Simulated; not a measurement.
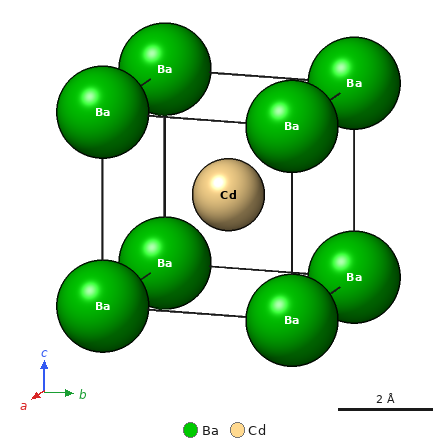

Drawn in the spheres-only manner and seen slightly off an axis. The edges of the conventional unit cell are marked. Cell: a = 4.24 Å, b = 4.24 Å, c = 4.24 Å, α = 90.00°, β = 90.00°, γ = 90.00°.

Its origin is a structure listed in the Materials Project. Earlier steps of the study may have refined or changed the cell and positions. It was run through an electronic-structure code as a DFT input.

### Summary of the structure:

It has the composition BaCd. It is primitive cubic, space group Pm-3m (No. 221). Prototype: caesium chloride (CsCl, B2) type. One cell contains 1 Ba, 1 Cd, 2 atoms in all. Ba is coordinated by eight Cd in a cubic arrangement at about 3.7 Å. The neighbours of Cd are eight Ba in a cubic arrangement at about 3.7 Å.

Theory: DFT r2SCAN, scalar-relativistic, plane waves, PAW. Numerical settings: a basis cut at 500 eV, Brillouin-zone sampling on a 10×10×10 mesh, Gaussian smearing of 0.1 eV, no spin polarisation.

### What does the calculation say: metal or gapped?

A metal: bands cross the Fermi level.

### How are the electrons shared out in a Bader analysis?

Ba +1.07 e; Cd -1.07 e.

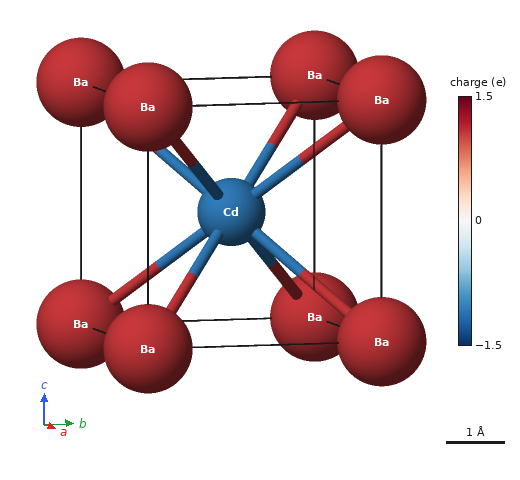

The atoms coloured by those charges. The run's cell of 2 atoms is drawn.

### Is the structure relaxed at this level of theory?

Yes. All forces vanish to within 0.01 eV/Å. The pressure is 0.0 GPa, close to zero.

Cost: the r2SCAN single point behind this (2 atoms in its input) needed 28 s (wall time) on one thread (processor not recorded). The program was a development build.
